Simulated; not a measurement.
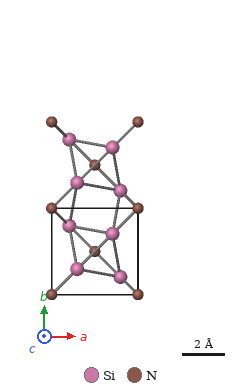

Starting structure of crystalline Si₂N (a generated structure, set up in P4_2/mnm) (coarse preliminary run). The picture is a ball-and-stick view of the cell of the calculation, repeated 1 × 2 × 1 with one cell outlined, seen along the c axis.

Case: Hf → Si on all its sites, cell and atoms relaxed.

Level of theory: DFT r2SCAN, scalar-relativistic, plane waves, PAW.

Input
```yaml
crystal:
  lattice:
    - [4.1939307853, 0.0, 0.0]
    - [0.0, 4.1939307853, 0.0]
    - [0.0, 0.0, 2.5596143207]
  atoms:
    - { symbol: Si, position: [0.2954865864, 0.2954865864, 0.0] }
    - { symbol: Si, position: [0.7045134136, 0.7045134136, 0.0] }
    - { symbol: Si, position: [0.7954865864, 0.2045134136, 0.5] }
    - { symbol: Si, position: [0.2045134136, 0.7954865864, 0.5] }
    - { symbol: "N", position: [0.0, 0.0, 0.0] }
    - { symbol: "N", position: [0.5, 0.5, 0.5] }
basis:
  ecutwfc: 500
kpoints:
  mp_grid: { grid: [6, 6, 8] }
hamiltonian:
  xc: r2scan
scf:
  occupations: { method: gaussian, width: 0.1 }
output:
  forces: true
  stress: true
  eigenvalues: true
relax:
  adjacent_minimum: "off"
  f_tol: 0.05
  max_steps: 60
  cell: { stress_tol: 0.5 }
```

Command:
```bash
dft run input.yaml --threads 1 --pin off --max-ram 2560MiB --backend cpu --events-out ev --progress --plain --runs-dir out
```

### Where does the relaxation end?

The largest moves relative to the cell, 0.57 Å, are those of Si1, Si2, Si3 and Si4. Si1 goes along [1 1 0]. N stays in place. The drawn cell changes as follows: a = b 4.194 → 6.637 Å (+58.3 %), c 2.560 → 2.546 Å (−0.5 %); the volume changes by +149.1 %. Among the contacts that change: Si1–Si2 3.014 → 5.099 Å, Si1–N5 1.753 → 3.343 Å, Si1–Si3 2.486 → 3.824 Å, Si1–Si2 (another image) 2.426 → 2.700 Å. Near contacts open, among them: Si1–N5 (1.75 → 3.34 Å), Si1–Si3 (2.49 → 3.82 Å), Si1–Si4 (2.49 → 3.82 Å), Si2–N5 (1.75 → 3.34 Å). Bond angles that change, for instance: Si1–N6–Si1 93.1° → 86.6°, Si1–N6–Si2 86.9° → 93.4°, N6–Si2–N6 93.1° → 86.6°. The space group stays P4_2/mnm (No. 136). The energy falls by 11.211 eV per cell of the calculation in 19 accepted moves (23 points after the start). The largest force component goes from 1.4 to 0.0012 eV/Å. The pressure goes from 135.84 to 0.25 GPa. The line search rejected the trial steps at points 6, 14 of the run, counted from 0. At 2 points the geometry stayed and the basis and grid were re-selected for the new cell (energy shift of 0.928 eV per cell of the calculation at most each time). Cost: 3.4 min on 1 thread of Intel(R) Xeon(R) Processor @ 2.70GHz (shared host), peak memory 0.67 GiB.

After the run, drawn alike:

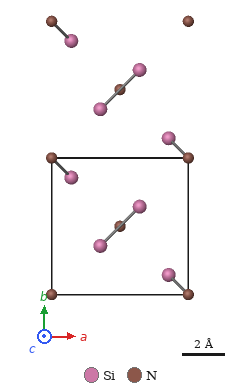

Limits of the set-up: without a dispersion correction the spacing of layers or molecules that only dispersion holds together is unreliable.
